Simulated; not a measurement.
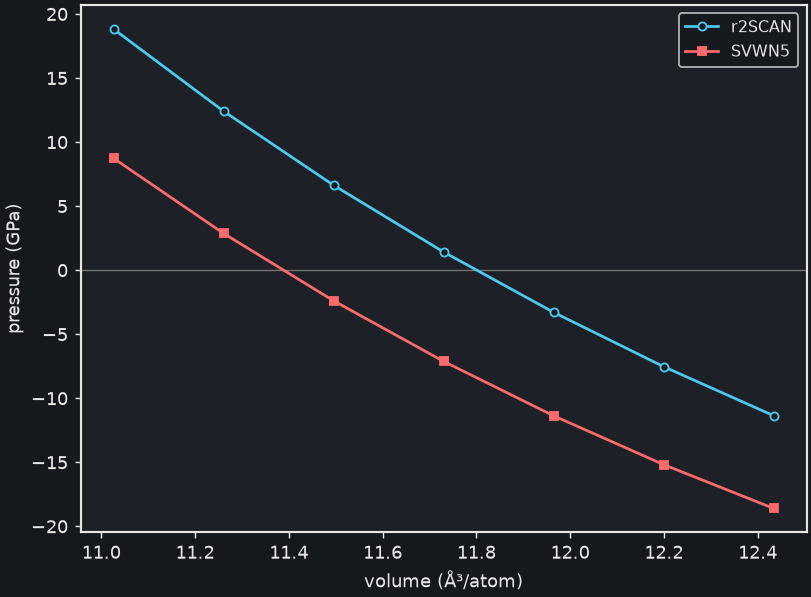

**Figure.** Pressure against volume, with one curve for each functional, for ZrO₂ (space group P2_1/c).

Settings that differ: r2SCAN: density cutoff 2000 eV, wave cutoff 500 eV; SVWN5: density cutoff 1680 eV, wave cutoff 420 eV.

The fitted equilibrium volumes, smallest first, are SVWN5 11.386, r2SCAN 11.798 Å³/atom. The fitted bulk moduli, smallest first, are r2SCAN 241.5, SVWN5 254.7 GPa. For r2SCAN, the pressure falls from 18.82 GPa at volume 11.03 Å³/atom to −11.36 GPa at 12.43 Å³/atom, and changes sign near 11.80 Å³/atom. For SVWN5, the pressure falls from 8.73 GPa at volume 11.03 Å³/atom to −18.60 GPa at 12.43 Å³/atom, and changes sign near 11.39 Å³/atom.

How it was computed, with an electronic-structure code: plane-wave DFT, no spin polarisation; energies at scaled volumes of the given cell, shape and fractions fixed, counted from the fit's minimum, third-order Birch-Murnaghan fit. All runs: no spin polarisation.

k mesh 5×5×5; occupations Fermi–Dirac; smearing width 0.05 eV; potentials built-in PAW.

Keep in mind: shape and atomic fractions are frozen while scaling, which makes layered, chain and framework solids too stiff.

Wall-clock times with 12 atoms in the input: SVWN5 single point (7 runs), 7.7 to 11 s each; r2SCAN single point (7 runs), 20 to 26 s each; SVWN5 equation of state, 61 s; r2SCAN equation of state, 2.7 min. They ran on 2 threads of Arm Neoverse V2. The times give a sense of scale, and aren't a controlled comparison. The hosts were shared, and the program was a development build.
